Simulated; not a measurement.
# TiPt (Pm-3m): settings compared, part 2 of 2

The steps go on from the part before.

## 3. Relaxation of cell and atoms, PBEsol+D4

The input, input.yaml:

```yaml
crystal:
  lattice:
    - [3.192, 0.0, 0.0]
    - [0.0, 3.192, 0.0]
    - [0.0, 0.0, 3.192]
  atoms:
    - { symbol: Pt, position: [0.0, 0.0, 0.0] }
    - { symbol: Ti, position: [0.5, 0.5, 0.5] }
hamiltonian:
  xc: pbesol
  pseudopotentials: { kind: paw }
  dispersion: d4
kpoints:
  mp_grid: { grid: [8, 8, 8] }
scf:
  occupations: { method: fermi_dirac, width: 0.05 }
output:
  forces: true
  stress: true
  eigenvalues: true
relax:
  f_tol: 0.01
  max_steps: 40
  cell: { stress_tol: 0.05 }
```

Potentials or basis: built-in PAW.

Started as:

```bash
$ dft run input.yaml --threads 2 --pin off --max-ram 5632MiB --backend cpu --events-out ev --progress --plain --runs-dir out
```

What it wrote:

```text
Warning: RAYON_NUM_THREADS=2 ignored (pool sized by the plan → 2); use --threads N
Engine: dft, x86_64-unknown-linux-gnu
Pseudopotentials: kind: paw
Pseudopotential: Pt, paw, valence charge 18, recommended cutoff 420 eV (normal), Pt.paw
Pseudopotential: Ti, paw, valence charge 12, recommended cutoff 420 eV (normal), Ti.paw
Functional definition: PBEsol
  exchange = pbesol_x
  correlation = pbesol_c
Crystal: 2 atoms, lattice volume = 32.523 Å³
Basis set: ecut = 420 eV, 619 PW (Γ), exchange–correlation on 48×48×48 points (8 copies of the dense FFT grid, shifted against one another)
Bands: 19, of which v1, the nominal top of the filled ones, is band 15 counted from 1 (14 counted from 0)
Symmetry: 48 space group operations
Space group: Pm-3m (ITA 221), of the structure as read, at distance tolerance 3.2e-5 Å
k-points: 35 of 512
Non-local potential: Pt, projectors of the file, l = 0: 3, l = 1: 2, l = 2: 2, l = 3: 1
Non-local potential: Ti, projectors of the file, l = 0: 3, l = 1: 2, l = 2: 3, l = 3: 1
PAW form: soft (Blöchl's): semilocal exchange-correlation on the pseudo side does not see the compensation charge
PAW frozen core: Pt, regenerated for the run's functional, and the local potential with it (the file was generated under x = pbe(κ = 0.804, μ = 0.2195149727645171), c = pbe(β = 0.06672455060314922))
PAW frozen core: Ti, regenerated for the run's functional, and the local potential with it (the file was generated under x = pbe(κ = 0.804, μ = 0.2195149727645171), c = pbe(β = 0.06672455060314922))
PAW one-centre angular grid: Pt, 590 points (default); XC on 64 Gauss nodes
PAW one-centre angular grid: Ti, 590 points (default); XC on 64 Gauss nodes
Initial density: superposition of atomic densities (neutral atoms: chi_scale 0, normalization atom), corrected by the library's trained network
Initial wavefunctions: pseudopotential atomic-orbital guess
Functional: x = pbesol(κ = 0.804, μ = 0.12345679012345678), c = pbesol(β = 0.046)
SCF iter   1: F=—  HF=-14859.772754 eV  |F-HF|=—  |Δ(HF+E_count)|=         —  Δρ=9.33e-3  dr2=2.58e-2  ethr=1.77e-3  ⟨swp⟩=4.4  Hψ=2600  notcnv=0
preconditioner: auto → none  [metal: Δε(μ)=0.068 eV  Ē_g=4.889 eV  σ=0.050 eV  W_gap=0.33  n_scr=6 (ndim 8)  ℏωp=24.4 eV  f_vac=0.000  D(μ)=3.23/eV (n_scr^D=32)  sad-step TF]
SCF iter   2: F=—  HF=-14859.767477 eV  |F-HF|=—  |Δ(HF+E_count)|=   5.28e-3  Δρ=4.58e-3  dr2=6.71e-3  ethr=8.58e-5  ⟨swp⟩=2.2  Hψ=1121  notcnv=0
SCF iter   3: F=—  HF=-14859.765753 eV  |F-HF|=—  |Δ(HF+E_count)|=   1.72e-3  Δρ=2.96e-4  dr2=2.57e-5  ethr=2.24e-5  ⟨swp⟩=2.0  Hψ=1030  notcnv=0
SCF iter   4: F=—  HF=-14859.765754 eV  |F-HF|=—  |Δ(HF+E_count)|=   1.04e-6  Δρ=9.87e-5  dr2=2.49e-6  ethr=8.56e-8  ⟨swp⟩=2.0  Hψ=1149  notcnv=0
[... 58 lines left out ...]
SCF converged after 6 iterations
Free energy (F): -14859.837388 eV
Harris-Foulkes:  -14859.837388 eV  (|F-HF|=3.64e-12)
Internal energy: -14859.810111 eV  (E = F + TS)
E sigma→0 (E₀):  -14859.823749 eV
Entropy (-TS):   -0.027278 eV (-13.639 meV/atom)
Fermi energy:    19.642051 eV
--- Per-component energies (eV) ---
  E_band       = -297.662766
  E_kinetic    = 912.681660
  E_local      = -2328.628122  (includes V_loc(G=0)·N_el)
  E_nonlocal   = 210.325198
  E_hartree    = 898.201593
  E_xc         = -359.026766
  E_vxc        = -426.523328  (∫ρ·V_xc dr)
  E_paw        = -10338.624405  (= ΣΔE_a)
  E_vpaw       = -461.921665  (= ΣTr[D̂ρ^β])
  E_aug_tail   = 0.000306  (compensation charges beyond the density's cutoff)
  E_ewald      = -3854.613069
  E_disp       = -0.552871  (pairwise vdW)
  E_core_change = 0.426365  (= ΣΔE_core)
  E_smearing   = -0.027278  (= −TS)
  E_closure    = -0.000000  (closes the sum)
  Σ components = -14859.837388   (vs F -14859.837388, Δ=0.00e0)
--- Forces (eV/Å), atoms counted from 1 ---
  atom   1  Pt     0.00000000    -0.00000000     0.00000000
  atom   2  Ti    -0.00000000    -0.00000000     0.00000000
  max |Σ_I F_I| component: 1.26e-29 eV/Å
--- Stress (GPa, compression-positive) ---
       -0.011114       0.000000       0.000000
        0.000000      -0.011114      -0.000000
        0.000000      -0.000000      -0.011114
  P = ⅓ Tr σ = -0.0111 GPa (-0.111 kbar)
--- Band table (eV; the first three rows and the last of 35) ---
  k-point 0: bands = ["-79.3793", "-37.6289", "-33.5372", "-33.5372", "-33.5372", "-13.8917", "-13.8917", "-13.8917", "10.5861", "13.5873", "13.5873", "16.4658", "16.4658", "16.4658", "20.3231", "20.3231", "22.0640", "22.0640", "22.0640"]
  k-point 1: bands = ["-79.3790", "-37.6274", "-33.5450", "-33.5363", "-33.5363", "-13.9226", "-13.8907", "-13.8907", "10.8962", "13.7104", "13.7956", "16.3988", "16.3988", "16.5418", "20.0822", "20.3979", "21.5690", "21.5690", "21.9325"]
  k-point 2: bands = ["-79.3784", "-37.6239", "-33.5637", "-33.5341", "-33.5341", "-13.9967", "-13.8883", "-13.8883", "11.7409", "14.0453", "14.3552", "16.2439", "16.2439", "16.7402", "19.4702", "20.4389", "20.6917", "20.6917", "21.6023"]
  k-point 34: bands = ["-79.3740", "-37.5758", "-33.5895", "-33.5895", "-33.5895", "-14.0538", "-14.0538", "-14.0538", "14.6210", "14.6210", "14.6210", "17.5084", "17.5084", "17.5084", "18.1686", "18.1686", "22.0350", "22.0350", "23.8254"]
--- Relaxed structure (4 steps of the walk, 3 accepted, 1 SCFs on fresh bases) ---
  F+E_penalty+E_count = -14859.83738818 eV   max|allowed force component| = 6.344e-30 eV/Å   (the final SCF, on the basis selected at the relaxed cell)
  cell:  # Å, volume = 30.5856 Å³
    - [3.127318417051193, -1.5728427879162425e-33, 3.5308715647099323e-34]
    - [-1.6049416203226964e-34, 3.127318417051193, 0.0]
    - [3.5308715647099323e-34, 0.0, 3.127318417051193]
  atoms:
    - { symbol: Pt, position: [0.0, -1.2575614742889928e-47, -1.3718852446789013e-47] }
    - { symbol: Ti, position: [0.5, 0.5, 0.5] }
```

Run time: 11 s. Hardware: 2 threads of Intel Xeon at 2.50GHz (Skylake/Cascade Lake), shared host; peak memory 0.36 GiB.

Results:

- Free energy: -14859.8374 eV
- Relaxed volume: 15.29 Å³/atom
- Relaxed cell: a = 3.127 Å, b = 3.127 Å, c = 3.127 Å, α = 90.00°, β = 90.00°, γ = 90.00°
- Space group after relaxing (to 0.05 Å): Pm-3m (No. 221)
- Energy gained by relaxing: 35.8 meV/atom
- Ionic steps: 4
- Pressure after relaxing: 0.0 GPa
- Band gap on the k mesh: none (metal or under the smearing width)

Step by step:
```
step  energy change (eV)  largest force (eV/Å)  volume (Å³)
   1              0.0000                0.0000        32.52
   2             -0.0704                0.0000        30.86
   3             -0.0722                0.0000        30.59
   4             -0.0716                0.0000        30.59
```

Final structure:
```yaml
crystal:
  lattice:
    - [3.12732, 0.00000, 0.00000]
    - [0.00000, 3.12732, 0.00000]
    - [0.00000, 0.00000, 3.12732]
  atoms:
    - { symbol: Pt, position: [0.00000, 0.00000, 0.00000] }
    - { symbol: Ti, position: [0.50000, 0.50000, 0.50000] }
```

Levels at points of the mesh, in eV from the Fermi level:
| k point | band 12 | band 13 | band 14 | band 15 | band 16 | band 17 | band 18 | band 19 |
| --- | --- | --- | --- | --- | --- | --- | --- | --- |
| (0.00, 0.00, 0.00) | -3.18 | -3.18 | -3.18 | 0.68 | 0.68 | 2.42 | 2.42 | 2.42 |
| (0.00, 0.00, -0.50) | -3.60 | -3.60 | -2.57 | -1.17 | -0.70 | 0.15 | 0.15 | 1.45 |
| (0.00, -0.50, -0.50) | -4.48 | -1.55 | -0.88 | 0.00 | 0.00 | 1.11 | 2.32 | 2.69 |
| (-0.50, -0.50, -0.50) | -2.13 | -2.13 | -2.13 | -1.47 | -1.47 | 2.39 | 2.39 | 4.18 |

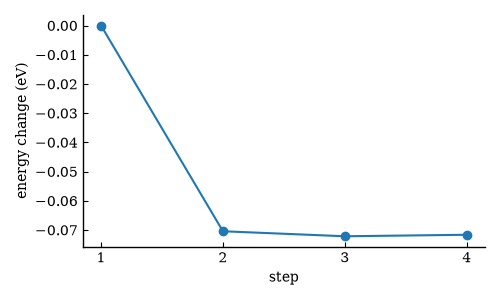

Energy along the run.

Caveat: the plane-wave basis is chosen anew once the cell has moved, so the energies of steps on either side of that aren't comparable; pairwise dispersion overbinds metals, which lowers pressure and volume; the PAW data sets come from PBE, with cores solved anew for the run's functional, which leaves a small shift of forces and pressure. Spin-orbit coupling is left out, which matters for the levels of Pt.

## 4. Relaxation of cell and atoms, RPBE+D3(BJ)

input.yaml, as its differences from that of step 3:

```diff
@@ -9,5 +9,5 @@
 hamiltonian:
-  xc: pbesol
+  xc: rpbe
   pseudopotentials: { kind: paw }
-  dispersion: d4
+  dispersion: d3bj
 kpoints:
```

Potentials or basis: built-in PAW.

Started as:

```bash
$ dft run input.yaml --threads 2 --pin off --max-ram 5632MiB --backend cpu --events-out ev --progress --plain --runs-dir out
```

What it wrote:

```text
Warning: RAYON_NUM_THREADS=2 ignored (pool sized by the plan → 2); use --threads N
[... 9 set-up lines as earlier in the session ...]
Crystal: 2 atoms, lattice volume = 32.523 Å³
Basis set: ecut = 420 eV, 619 PW (Γ), exchange–correlation on 48×48×48 points (8 copies of the dense FFT grid, shifted against one another)
Bands: 19, of which v1, the nominal top of the filled ones, is band 15 counted from 1 (14 counted from 0)
[... 2 set-up lines as earlier in the session ...]
k-points: 35 of 512
[... 10 set-up lines as earlier in the session ...]
[... 105 lines left out ...]
SCF 8 converged in 10 iterations: F = -15051.026614 eV  dr2 = 2.65e-15
relax step   8: F+E_penalty+E_count = -15051.02661430 eV  Δ(F+E_penalty+E_count) = -3.638e-12 eV  max|allowed force component| = 1.578e-29 eV/Å  Δτ_max = 0.0000 Å  P = +0.000 GPa  Ω = 26.570 Å³  stress off target by 3.88e-4 GPa  SCF on the basis re-selected at this cell (its energy is not comparable with the rows above)  (10 SCF iters)
basis re-selected at this cell: Δ(F+E_penalty+E_count) = -3.638e-12 eV, ΔP = +0.000 GPa vs the last step (what re-selecting the basis moved, of the pressure what is left beyond the Pulay correction that the steps carried, after the strain that the cell walked since its last selection, with what the two solves' SCF thresholds leave and, on support functions, any second-order correction that the steps lacked; it is no measure of the basis error at this ecutwfc). This SCF's stress stands 3.88e-4 GPa from its target on what of the cell is left free (relax.cell.stress_tol is 5.00e-2 GPa) and its largest allowed force component is 1.58e-29 eV/Å (relax.f_tol is 1.00e-2 eV/Å): within both
SCF converged after 10 iterations
Free energy (F): -15051.026614 eV
Harris-Foulkes:  -15051.026614 eV  (|F-HF|=1.82e-12)
Internal energy: -15051.000514 eV  (E = F + TS)
E sigma→0 (E₀):  -15051.013564 eV
Entropy (-TS):   -0.026100 eV (-13.050 meV/atom)
Fermi energy:    23.582171 eV
--- Per-component energies (eV) ---
  E_band       = -193.882284
  E_kinetic    = 924.787453
  E_local      = -2059.964690  (includes V_loc(G=0)·N_el)
  E_nonlocal   = 204.928926
  E_hartree    = 815.103280
  E_xc         = -365.544444
  E_vxc        = -432.689163  (∫ρ·V_xc dr)
  E_paw        = -10520.873712  (= ΣΔE_a)
  E_vpaw       = -461.151710  (= ΣTr[D̂ρ^β])
  E_aug_tail   = 0.000339  (compensation charges beyond the density's cutoff)
  E_ewald      = -4039.768740
  E_disp       = -9.579336  (pairwise vdW)
  E_core_change = -0.089591  (= ΣΔE_core)
  E_smearing   = -0.026100  (= −TS)
  E_closure    = 0.000000  (closes the sum)
  Σ components = -15051.026614   (vs F -15051.026614, Δ=0.00e0)
--- Forces (eV/Å), atoms counted from 1 ---
  atom   1  Pt     0.00000000    -0.00000000     0.00000000
  atom   2  Ti     0.00000000     0.00000000    -0.00000000
  max |Σ_I F_I| component: 3.58e-29 eV/Å
--- Stress (GPa, compression-positive) ---
        0.000388      -0.000000      -0.000000
       -0.000000       0.000388      -0.000000
       -0.000000      -0.000000       0.000388
  P = ⅓ Tr σ = 0.0004 GPa (0.004 kbar)
--- Band table (eV; the first three rows and the last of 35) ---
  k-point 0: bands = ["-75.9311", "-33.8368", "-30.1756", "-30.1756", "-30.1756", "-9.9287", "-9.9287", "-9.9287", "13.5675", "16.2123", "16.2123", "19.8066", "19.8066", "19.8066", "24.3518", "24.3518", "26.4869", "26.4869", "26.4869"]
  k-point 1: bands = ["-75.9305", "-33.8356", "-30.1876", "-30.1739", "-30.1739", "-9.9815", "-9.9279", "-9.9279", "13.9251", "16.3566", "16.4833", "19.7284", "19.7284", "19.8990", "24.0296", "24.4548", "25.8521", "25.8521", "26.3143"]
  k-point 2: bands = ["-75.9291", "-33.8329", "-30.2164", "-30.1697", "-30.1697", "-10.1072", "-9.9262", "-9.9262", "14.8734", "16.7507", "17.2355", "19.5508", "19.5508", "20.1416", "23.2252", "24.5615", "24.7553", "24.7553", "25.8822"]
  k-point 34: bands = ["-75.9195", "-33.7393", "-30.2682", "-30.2682", "-30.2682", "-10.2027", "-10.2027", "-10.2027", "17.7178", "17.7178", "17.7178", "20.9651", "20.9651", "20.9651", "21.9132", "21.9132", "26.4408", "26.4408", "28.7899"]
--- Relaxed structure (6 steps of the walk, 6 accepted, 2 SCFs on fresh bases) ---
  F+E_penalty+E_count = -15051.02661430 eV   max|allowed force component| = 1.578e-29 eV/Å   (the final SCF, on the basis selected at the relaxed cell)
  cell:  # Å, volume = 26.5699 Å³
    - [2.983983296812105, -9.579495296301096e-35, 3.229945010899426e-34]
    - [-9.579495296301096e-35, 2.983983296812105, 0.0]
    - [3.229945010899426e-34, 0.0, 2.983983296812105]
  atoms:
    - { symbol: Pt, position: [-7.0880737641743235e-47, -4.572950815596338e-48, 1.6089640303986474e-34] }
    - { symbol: Ti, position: [0.5000000000000001, 0.5000000000000001, 0.5000000000000001] }
```

Run time: 15 s. Hardware: 2 threads of Intel Xeon at 2.50GHz (Skylake/Cascade Lake), shared host; peak memory 0.36 GiB.

What came out:

```
Free energy                            : -15051.0266 eV
Relaxed volume                         : 13.28 Å³/atom
Relaxed cell                           : a = 2.984 Å, b = 2.984 Å, c = 2.984 Å, α = 90.00°, β = 90.00°, γ = 90.00°
Space group after relaxing (to 0.05 Å) : Pm-3m (No. 221)
Energy gained by relaxing              : 458.9 meV/atom
Ionic steps                            : 8
Pressure after relaxing                : 0.0 GPa
Band gap on the k mesh                 : none (metal or under the smearing width)
```

Step by step:
```tsv
step	energy change (eV)	largest force (eV/Å)	volume (Å³)
1	0.0000	0.0000	32.52
2	-0.8525	0.0000	27.99
3	-0.9103	0.0000	26.01
4	-0.9217	0.0000	26.57
5	-0.9217	0.0000	26.56
6	-0.9178	0.0000	26.56
7	-0.9177	0.0000	26.57
8	-0.9177	0.0000	26.57
```

Final structure:
```cif
data_structure
_symmetry_space_group_name_H-M 'P 1'
_symmetry_Int_Tables_number 1
_cell_length_a 2.9840
_cell_length_b 2.9840
_cell_length_c 2.9840
_cell_angle_alpha 90.000
_cell_angle_beta 90.000
_cell_angle_gamma 90.000
_cell_volume 26.57
loop_
_atom_site_label
_atom_site_type_symbol
_atom_site_fract_x
_atom_site_fract_y
_atom_site_fract_z
_atom_site_occupancy
Pt1 Pt 0.00000 0.00000 0.00000 1
Ti1 Ti 0.50000 0.50000 0.50000 1
```

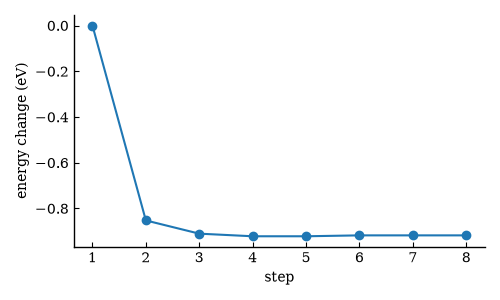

Energy along the run.

Caveat: the volume moved by over 15 % within the run, which can make the end points rough; the plane-wave basis is chosen anew once the cell has moved, so the energies of steps on either side of that aren't comparable; the volume moved by -18 % from the deposited cell, more than functionals usually miss; pairwise dispersion overbinds metals, which lowers pressure and volume; the PAW data sets come from PBE, with cores solved anew for the run's functional, which leaves a small shift of forces and pressure. The run has no spin-orbit coupling, so splittings on Pt are missing.

## 5. Relaxation of cell and atoms, RPBE+D4

input.yaml, as its differences from that of step 4:

```diff
@@ -11,3 +11,3 @@
   pseudopotentials: { kind: paw }
-  dispersion: d3bj
+  dispersion: d4
 kpoints:
@@ -20,2 +20,6 @@
   eigenvalues: true
+  write_density: true
+  write_potential: true
+  elf: true
+  volumetric_format: npy
 relax:
```

Started as:

```bash
$ dft run input.yaml --threads 2 --pin off --max-ram 5632MiB --backend cpu --events-out ev --progress --plain --runs-dir out
```

Run time: 15 s. Hardware: 2 threads of Intel Xeon at 2.50GHz (Skylake/Cascade Lake), shared host; peak memory 0.36 GiB.

It converged, with:

```yaml
Free_energy: -15044.0643 eV
Relaxed_volume: 15.70 Å³/atom
Relaxed_cell: a = 3.155 Å, b = 3.155 Å, c = 3.155 Å, α = 90.00°, β = 90.00°, γ = 90.00°
Space_group_after_relaxing_to_0.05_Å: Pm-3m (No. 221)
Energy_gained_by_relaxing: 11.2 meV/atom
Ionic_steps: 6
Pressure_after_relaxing: 0.0 GPa
Band_gap_on_the_k_mesh: none (metal or under the smearing width)
```

The path:
| step | energy change (eV) | largest force (eV/Å) | volume (Å³) |
| --- | --- | --- | --- |
| 1 | 0.0000 | 0.0000 | 32.52 |
| 2 | -0.0227 | 0.0000 | 31.50 |
| 3 | -0.0229 | 0.0000 | 31.39 |
| 4 | -0.0225 | 0.0000 | 31.39 |
| 5 | -0.0225 | 0.0000 | 31.40 |
| 6 | -0.0225 | 0.0000 | 31.40 |

Final structure:
```cif
data_structure
_symmetry_space_group_name_H-M 'P 1'
_symmetry_Int_Tables_number 1
_cell_length_a 3.1548
_cell_length_b 3.1548
_cell_length_c 3.1548
_cell_angle_alpha 90.000
_cell_angle_beta 90.000
_cell_angle_gamma 90.000
_cell_volume 31.40
loop_
_atom_site_label
_atom_site_type_symbol
_atom_site_fract_x
_atom_site_fract_y
_atom_site_fract_z
_atom_site_occupancy
Pt1 Pt 0.00000 0.00000 0.00000 1
Ti1 Ti 0.50000 0.50000 0.50000 1
```

Levels at points of the mesh, in eV from the Fermi level:
```tsv
k point	band 11	band 12	band 13	band 14	band 15	band 16	band 17	band 18	band 19
(0.00, 0.00, 0.00)	-5.84	-3.09	-3.09	-3.09	0.67	0.67	2.30	2.30	2.30
(0.00, 0.00, -0.50)	-3.91	-3.51	-3.51	-2.52	-1.08	-0.71	0.16	0.16	1.39
(0.00, -0.50, -0.50)	-4.34	-4.34	-1.54	-0.87	0.01	0.01	1.08	2.24	2.54
(-0.50, -0.50, -0.50)	-4.89	-2.03	-2.03	-2.03	-1.47	-1.47	2.30	2.30	4.11
```

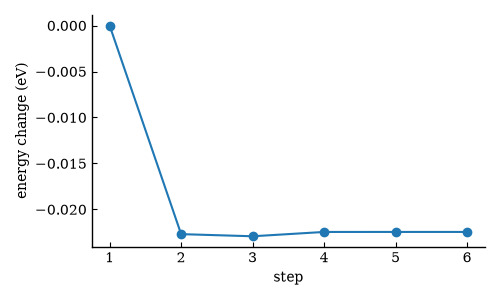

Energy along the run.

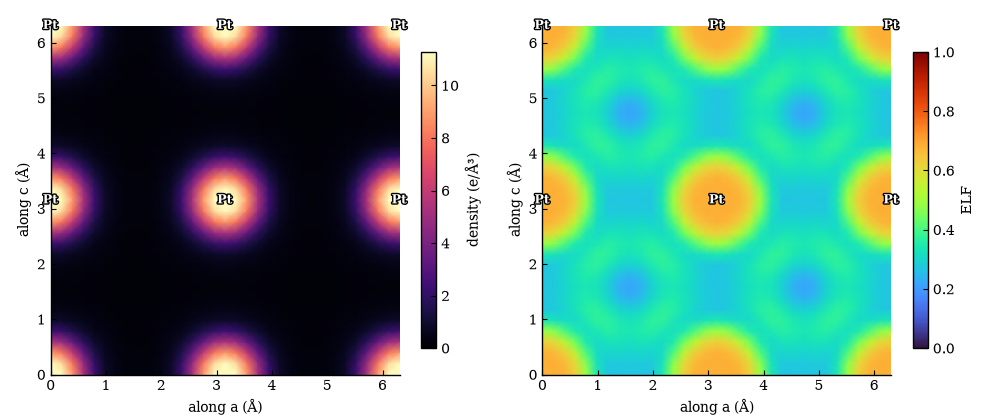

Density (left) and ELF (right) in the ac plane at y = 0.000 (fractional), which holds Pt. Only atoms in the plane are labelled. Both are smooth pseudo-fields of the valence electrons: close to the nuclei they are not physical.

Caveat: the plane-wave basis is chosen anew once the cell has moved, so the energies of steps on either side of that aren't comparable; pairwise dispersion overbinds metals, which lowers pressure and volume; the PAW data sets come from PBE, with cores solved anew for the run's functional, which leaves a small shift of forces and pressure. The run has no spin-orbit coupling, so splittings on Pt are missing.

## 6. Overview

| level | gap on the mesh (eV) | pressure (GPa) | relaxed volume (Å³/atom) |
| --- | --- | --- | --- |
| RPBE | none | 0.0 | 16.43 |
| PBEsol+D4 | none | 0.0 | 15.29 |
| RPBE+D3(BJ) | none | 0.0 | 13.28 |
| RPBE+D4 | none | 0.0 | 15.70 |

Alike in all rows: task relaxation of cell and atoms; potentials or basis built-in PAW; no spin polarisation; cell relaxed; k mesh 8 × 8 × 8; cutoff (eV) 420; smearing fermi-dirac 0.05 eV.

Caveats: the plane-wave basis is chosen anew once the cell has moved, so the energies of steps on either side of that aren't comparable; the PAW data sets come from PBE, with cores solved anew for the run's functional, which leaves a small shift of forces and pressure; pairwise dispersion overbinds metals, which lowers pressure and volume (some runs); the volume moved by over 15 % within the run, which can make the end points rough (some runs); the volume moved by -18 % from the deposited cell, more than functionals usually miss (some runs).

Total energies depend on the potentials used, so only differences within one code and one set of settings carry meaning.
